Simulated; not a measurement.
Hf₃O₇: geometry relaxation (part 5 of 5)

Hf₃O₇ (slab, 10 atoms in the cell); DFT PBEsol, scalar-relativistic, plane waves, PAW; cutoff 420 eV, 8×8×1 k-mesh, Gaussian smearing of 0.05 eV, collinear spins. The structure derives from an entry of the Crystallography Open Database. The run did not end well. The input holds or restrains some coordinates. It belongs to a series of runs on one base structure; here: O put at a bridge Hf-O site.

Geometry of the input (Å; fractional positions):
```
3.5666  0.0000  0.0000
0.0000  3.5666  0.0000
0.0000  0.0000  25.3049
O  0.5000  0.0000  0.3359
O  0.0000  0.5000  0.3359
Hf 0.5000  0.5000  0.3857
O  0.0000  0.5000  0.4356
O  0.5000  0.0000  0.4356
Hf 0.0000  0.0000  0.4783
O  0.5000  0.0000  0.5368
O  0.0000  0.5000  0.5368
Hf 0.5000  0.5000  0.5758
O  0.7500  0.5000  0.6643
```

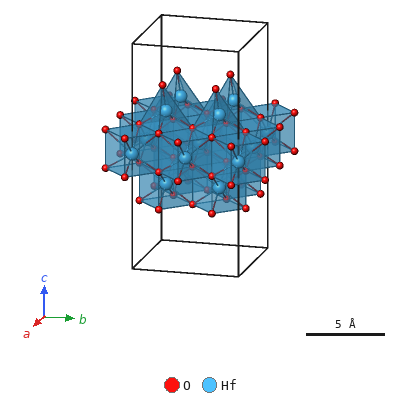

**Figure 1.** The geometry at step 2 of the log (polyhedral view of the 2 × 2 repeat of the cell, with the vacuum cut short, seen slightly off an axis; polyhedra are completed across the faces of the cell).

### Output, continued
```
Dipole field:    D = 0.013936 V/Å  (p = 0.024790 e·Å, saw-weighted, corrected)
Work function:   Φ+ = 9.1110 eV   Φ− = 9.4636 eV
Levels:          The Fermi level and band energies are counted from a zero that moves with the ramp; work functions are not
--- Per-component energies (eV) ---
  E_band       = -1919.189285
  E_kinetic    = 2471.045342
  E_local      = -219560.040764  (includes V_loc(G=0)·N_el)
  E_nonlocal   = -3373.814162
  E_hartree    = 107982.006227
  E_xc         = -1396.011212
  E_vxc        = -1443.057093  (∫ρ·V_xc dr)
  E_paw        = -21482.154492  (= ΣΔE_a)
  E_vpaw       = 4021.642055  (= ΣTr[D̂ρ^β])
  E_aug_tail   = 0.016784  (compensation charges beyond the density's cutoff)
  E_efield     = 0.000173  (sawtooth field / dipole correction)
  E_vefield    = 0.988969  (∫n·V_field dr)
  E_ewald      = 84628.416126
  E_core_change = 4.000290  (= ΣΔE_core)
  E_smearing   = -0.004057  (= −TS)
  E_closure    = -0.000000  (closes the sum)
  Σ components = -50726.539744   (vs F -50726.539744, Δ=0.00e0)
--- Forces (eV/Å), atoms counted from 1 ---
  atom   1  O      0.00007239     0.00000000     1.53110773
  atom   2  O      0.00033147     0.00000000     1.51689677
  atom   3  Hf    -0.00030339     0.00000000    -6.61256200
  atom   4  O      0.00332114     0.00000000     1.62567844
  atom   5  O     -0.00664832     0.00000000     1.75524436
  atom   6  Hf     0.01204527     0.00000000     1.43268506
  atom   7  O     -0.01432209     0.00000000     0.41583469
  atom   8  O     -0.48504884     0.00000000    -0.22728222
  atom   9  Hf     1.56668496     0.00000000     2.85050352
  atom  10  O     -1.07604705     0.00000000    -4.28860679
  max |Σ_I F_I| component: 5.00e-4 eV/Å
--- Band table (eV; the first three rows and the last of 50) ---
  k-point 0 ↑: bands = ["-63.7357", "-62.9559", "-61.9698", "-32.6024", "-32.4012", "-32.3855", "-31.7892", "-31.7760", "-31.5374", "-30.8175", "-30.6272", "-30.6250", "-21.0728", "-20.1269", "-19.7165", "-19.1824", "-17.3849", "-16.0866", "-15.6401", "-13.6256", "-13.6254", "-13.6042", "-13.5922", "-13.5918", "-13.5875", "-13.5138", "-12.9177", "-12.9176", "-12.8418", "-12.8022", "-12.7736", "-12.7451", "-12.7175", "-11.8664", "-11.8663", "-11.8487", "-11.8310", "-11.8305", "-11.8273", "-11.7403", "-8.4967", "-7.9132", "-7.9116", "-7.2936", "-7.0599", "-7.0171", "-6.2761", "-5.1263", "-4.5522", "-4.5369", "-3.7198", "-3.6908", "-3.2111", "-3.2102", "-2.5301", "-1.8147", "-1.2997", "-0.8429", "-0.5570", "-0.4650", "-0.4642", "1.4032", "1.5536", "1.6282", "2.5613", "2.9410", "3.6711", "3.8137", "4.2111", "4.4919", "5.4815", "5.7377", "6.1719", "6.2398"]
  k-point 1 ↑: bands = ["-63.7349", "-62.9551", "-61.9690", "-32.5948", "-32.4306", "-32.3988", "-31.8360", "-31.7686", "-31.5298", "-30.8080", "-30.6701", "-30.6233", "-20.9602", "-20.0802", "-19.6932", "-19.2194", "-17.3389", "-16.1312", "-15.6320", "-13.6247", "-13.6239", "-13.6032", "-13.5941", "-13.5917", "-13.5901", "-13.5235", "-12.9225", "-12.9138", "-12.8440", "-12.8041", "-12.7759", "-12.7457", "-12.7211", "-11.8655", "-11.8621", "-11.8490", "-11.8343", "-11.8308", "-11.8272", "-11.7532", "-8.3455", "-7.8376", "-7.8265", "-7.1396", "-7.0627", "-6.9758", "-6.1419", "-5.0930", "-4.6931", "-4.4797", "-3.9765", "-3.9365", "-3.3510", "-3.2329", "-2.4352", "-1.7732", "-1.3137", "-0.8642", "-0.7450", "-0.6723", "-0.6499", "1.5943", "1.7226", "1.8312", "2.6072", "3.0736", "3.6715", "3.7552", "4.2284", "4.6301", "5.1821", "5.8075", "5.9724", "6.1785"]
  k-point 2 ↑: bands = ["-63.7329", "-62.9532", "-61.9671", "-32.5847", "-32.5284", "-32.3928", "-31.9324", "-31.7617", "-31.5157", "-30.7871", "-30.7693", "-30.6191", "-20.6769", "-19.9848", "-19.6626", "-19.3001", "-17.1927", "-16.2547", "-15.6121", "-13.6226", "-13.6204", "-13.6026", "-13.5991", "-13.5976", "-13.5865", "-13.5452", "-12.9273", "-12.9133", "-12.8468", "-12.8111", "-12.7799", "-12.7483", "-12.7276", "-11.8636", "-11.8540", "-11.8495", "-11.8389", "-11.8344", "-11.8238", "-11.7802", "-7.9376", "-7.6218", "-7.5837", "-7.0253", "-6.8553", "-6.7862", "-5.8201", "-5.1281", "-5.0276", "-4.6647", "-4.5055", "-4.3680", "-3.3899", "-3.1483", "-2.1914", "-1.7008", "-1.4046", "-1.2909", "-1.1564", "-1.0443", "-0.7800", "1.8587", "1.9293", "2.1134", "2.7131", "3.1255", "3.6466", "3.8129", "4.2220", "4.7615", "5.1623", "5.3170", "6.0327", "6.2251"]
  k-point 24 ↓: bands = ["-63.7245", "-62.9250", "-61.9591", "-32.6903", "-32.6733", "-32.4511", "-32.0237", "-31.9447", "-31.4682", "-30.8899", "-30.8872", "-30.7012", "-19.6714", "-19.6014", "-19.4689", "-19.3539", "-16.5670", "-16.5655", "-16.3770", "-13.6262", "-13.6177", "-13.6149", "-13.6105", "-13.6049", "-13.5796", "-13.5796", "-12.9187", "-12.9146", "-12.8475", "-12.8277", "-12.7842", "-12.7766", "-12.7296", "-11.8611", "-11.8593", "-11.8480", "-11.8449", "-11.8443", "-11.8162", "-11.8162", "-8.8920", "-8.8070", "-7.4739", "-7.3066", "-5.8533", "-5.7357", "-4.8782", "-4.7786", "-4.7263", "-4.5219", "-4.3288", "-4.1473", "-3.7395", "-2.7415", "-2.5667", "-2.2586", "-2.0615", "-1.5959", "-1.5928", "-0.8568", "0.3002", "1.2297", "1.3437", "1.8117", "2.6052", "3.3553", "3.9082", "3.9588", "3.9715", "4.0350", "4.3182", "5.6893", "6.0149", "6.0380"]
End of that report.
Error: SIGTERM received: cancelled by the caller after 34 completed SCF iterations
```

### Trajectory as extended XYZ (Å, eV, eV/Å), 2 frames, from step=1 to step=2
```
10
Lattice="3.5666 0.0000 0.0000 0.0000 3.5666 0.0000 0.0000 0.0000 25.3049" Properties=species:S:1:pos:R:3:forces:R:3 step=1 energy=-50725.09357
O     1.7833    0.0000    8.5000    0.0002   0.0000   1.8171
O     0.0000    1.7833    8.5000    0.0002   0.0000   1.8094
Hf    1.7833    1.7833    9.7610   -0.0009   0.0000  -7.6573
O     0.0000    1.7833   11.0220    0.0041   0.0000   1.9776
O     1.7833    0.0000   11.0220   -0.0099   0.0000   2.0283
Hf    0.0000    0.0000   12.1036    0.0051   0.0000  -0.0096
O     1.7833    0.0000   13.5838   -0.0813   0.0000   0.3003
O     0.0000    1.7833   13.5838   -0.4312   0.0000  -0.1641
Hf    1.7833    1.7833   14.5705    1.6250   0.0000   4.7675
O     2.6749    1.7833   16.8105   -1.1112   0.0000  -4.8684
10
Lattice="3.5666 0.0000 0.0000 0.0000 3.5666 0.0000 0.0000 0.0000 25.3049" Properties=species:S:1:pos:R:3:forces:R:3 step=2 energy=-50726.53974
O     1.7833    0.0000    8.5000    0.0001   0.0000   1.5311
O     0.0000    1.7833    8.5000    0.0003   0.0000   1.5169
Hf    1.7833    1.7833    9.7610   -0.0003   0.0000  -6.6126
O     0.0000    1.7833   11.0220    0.0033   0.0000   1.6257
O     1.7833    0.0000   11.0220   -0.0066   0.0000   1.7552
Hf    0.0003    0.0000   12.1102    0.0120   0.0000   1.4327
O     1.7837    0.0000   13.6248   -0.0143   0.0000   0.4158
O     0.0070    1.7833   13.6124   -0.4850   0.0000  -0.2273
Hf    1.8123    1.7833   14.6783    1.5667   0.0000   2.8505
O     2.6382    1.7833   16.6191   -1.0760   0.0000  -4.2886
```

### What the run reported

- outcome: stopped at the time limit
- hardware: 2 threads of Arm Neoverse V2, 128 GiB of memory available, shared host
- wall time: 13 min (CPU time 26 min)
- peak memory: 1.2 GiB

### Diagnosis

The run was cut off by its time limit, so the output is incomplete. Notes on the run: a screening estimate came out negative during mixing.
